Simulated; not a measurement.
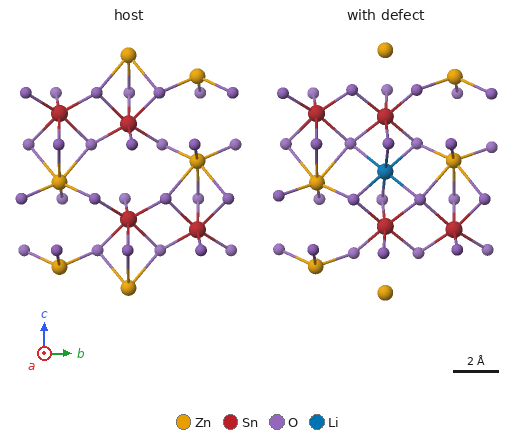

Left: perfect ZnSnO3. Right: the same region with one point defect, after relaxing the atoms in a supercell of 40 sites. The picture is a ball-and-stick view of the atoms within 6.0 Å of one point, in a slice 5.0 Å thick across the line of sight, seen along the a axis.

Level of theory: DFT PBE, scalar-relativistic, plane waves, PAW. Settings: plane-wave cutoff 420 eV; k-point mesh 2 × 2 × 2; occupations gaussian; smearing width 0.01 eV; mesh shifted by (0.5, 0.5, 0.5); no spin polarisation. The cell is small and the k-mesh coarse, so the numbers are rough. A uniform background neutralises the charged cell. The axes drawn are those of the host's conventional cell.

> Which defect is it?

An extra lithium atom is put between the host's atoms (an interstitial).

The charge state of the cell is +1.

> How does the lattice respond?

The Li atom starts with 2 Sn at 2.14 Å, 6 O at 2.21 Å around its place and ends with 6 O at 2.14 Å, 2 Sn at 2.47 Å. Of the host's atoms, a tin atom moves furthest from its site, by 0.32 Å.

Wall times, where recorded: PBE single point (40 atoms), 3.1 s on 4 threads of Intel Xeon Platinum 8488C (Sapphire Rapids); PBE relaxation (41 atoms), 48 s on 4 threads of virtual AMD Turin (Zen 5). The times give a sense of scale, and aren't a controlled comparison. The machines were shared, so the times are rough. The program was a development build.
